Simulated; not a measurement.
Input of the run:

```
crystal:
  lattice:
    - [1.967679, 3.408113, 0.0]
    - [-1.967679, 3.408113, 0.0]
    - [0.0, -2.272075, 7.049659]
  atoms:
    - { symbol: "N", position: [0.5, 0.5, 0.5] }
    - { symbol: Cl, position: [0.0, 0.0, 0.0] }
    - { symbol: Sr, position: [0.2308, 0.2308, 0.6924] }
    - { symbol: Sr, position: [0.7692, 0.7692, 0.3076] }
  symmetry: { tolerance: 0.0003 }
kpoints:
  mp_grid: { grid: [8, 8, 8], shift: [0, 0, 0] }
  band_path:
    path:
      - [0.0, 0.0, 0.0]
      - [0.0, 0.0, 0.5]
      - [0.31602087, -0.31602087, 0.5]
      - [0.31602087, -0.36795826, 0.18397913]
      - [0.5, 0.0, 0.0]
      - [0.0, 0.0, 0.0]
      - [0.34198957, -0.34198957, 0.0]
      - [0.31602087, -0.34198957, 0.34198957]
      - [0.0, -0.5, 0.5]
      - [0.0, 0.0, 0.0]
    npoints: 6
magnetization:
  spin_polarized: false
scf:
  occupations: { method: fermi_dirac }
  lower_state_search: "off"
  max_iter: 200
hamiltonian:
  pseudopotentials: { kind: paw }
  xc: pbe
basis:
  ecutwfc: 420
  fft_grid_basis: typed
output:
  forces: true
  stress: true
  eigenvalues: true
  bader: true
  populations: true
  elf: true
  write_potential: true
  volumetric_format: npy
  dos:
    e_range: [-12, 8]
    de: 0.05
    projected: { site_lists: { Cl: [Cl], "N": ["N"], Sr: [Sr] } }
  write_density: true
checkpoint:
  read: saved_state
```

Command:
```bash
dft run input.yaml --threads 1 --pin off --max-ram 2560MiB --backend cpu --events-out ev --progress --plain --runs-dir out
```

What does the calculation give for the electronic structure? The path is Γ–T–H2–H0–L–Γ–S0–S2–F–Γ.

The bands leave a gap. The gap along this path is 1.88 eV and direct: both edges lie at F. The top valence level at F is a single band, not degenerate (spin aside). The next level lies only 0.03 eV lower. The top valence band spans 0.2 eV and the lowest conduction band 1.8 eV; the flat valence band points to heavy, poorly mobile holes. The direct gaps are 3.19 eV at T, 3.52 eV at H0 and 3.54 eV at S0.

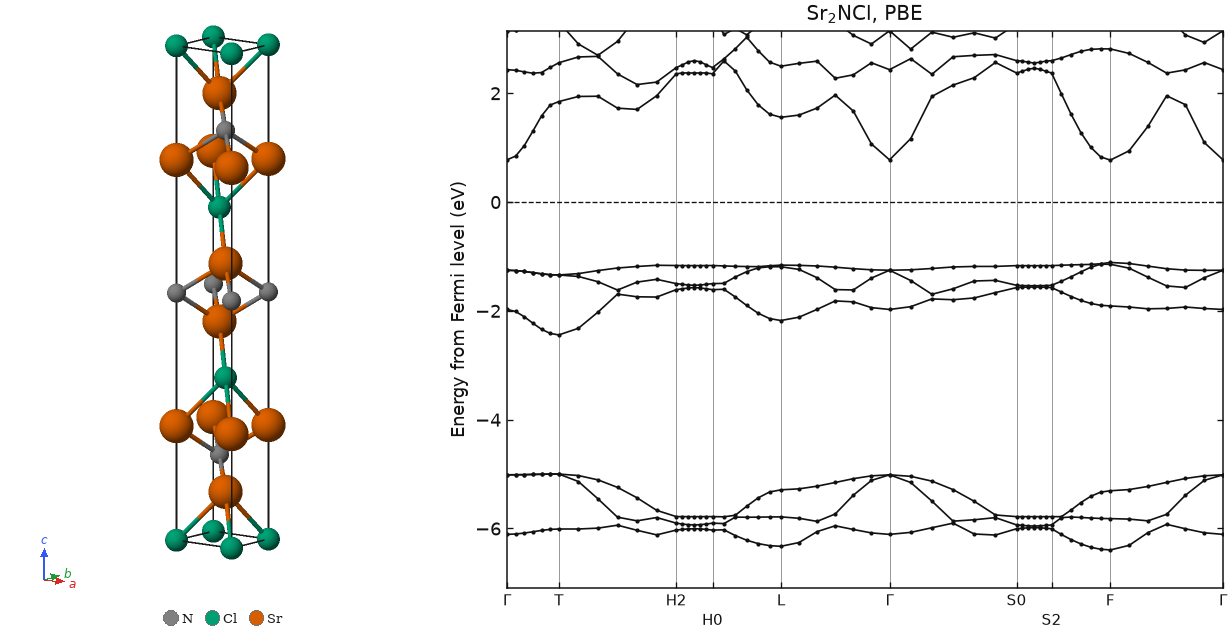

Band structure, beside the structure. Energies are counted from the Fermi level. The path runs straight from each named point to the next. The path has few k points, so lines between them are rough.

Timing: the run behind this (4 atoms in its input) needed 28 s (wall time) on one thread (processor not recorded). The program was a development build.
